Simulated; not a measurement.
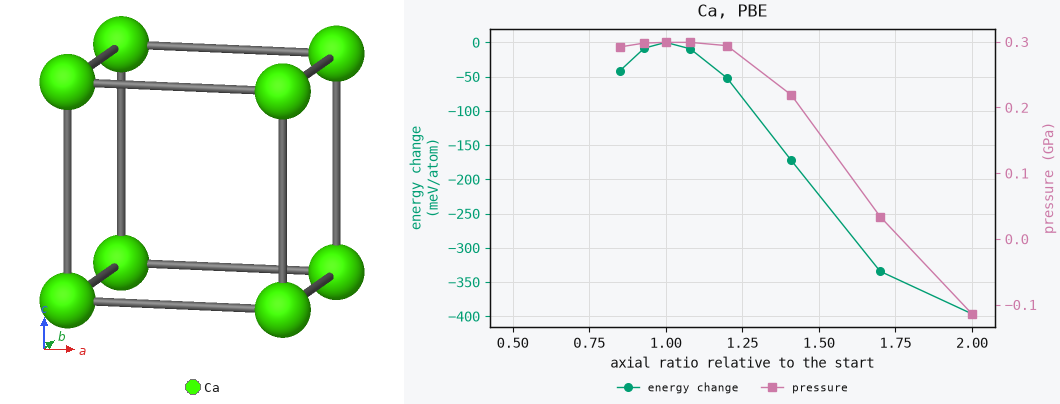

The plot gives the computed energy change and pressure against relative axial ratio for Ca, space group Pm-3m (No. 221). The cell is drawn beside the plot.

Structure:
```yaml
crystal:
  lattice:
    - [3.48866, 0.00000, 0.00000]
    - [0.00000, 3.48866, 0.00000]
    - [0.00000, 0.00000, 3.48866]
  atoms:
    - { symbol: Ca, position: [0.00000, 0.00000, 0.00000] }
```

How it was computed, with an electronic-structure code: deformation of a crystal at fixed volume, lengths along the axis scaled against those across it, fractional coordinates fixed, by plane-wave density functional theory with PAW datasets, free energies less that of the undisturbed cell, pressure positive in compression; scalar-relativistic. Level: PBE, no spin polarisation.

- wave cutoff: 420 eV
- k mesh: 16×16×16
- occupations: Gaussian
- smearing width: 0.15 eV
- k shift: (0, 0, 0) (mesh steps)
- start: as given
- path: trigonal
- axis direction: (0.5774, 0.5774, 0.5774) (Cartesian unit vector)

The points at relative axial ratio 0.50, 0.60 and 0.71 are left out of the plot. What values does the calculation give there?

```json
{"axial ratio relative to the start": "0.50", "energy change (meV/atom)": "-382", "pressure (GPa)": "-0.123"}
{"axial ratio relative to the start": "0.60", "energy change (meV/atom)": "-311", "pressure (GPa)": "-0.002"}
{"axial ratio relative to the start": "0.71", "energy change (meV/atom)": "-170", "pressure (GPa)": "0.189"}
```

Caveats: reference crystal is not relaxed.

Time and hardware: 11 of the runs behind this (PBE single point) took 3.2 to 8.5 s of wall time each (median 7.9 s), on one thread (processor not recorded). The program was a development build.
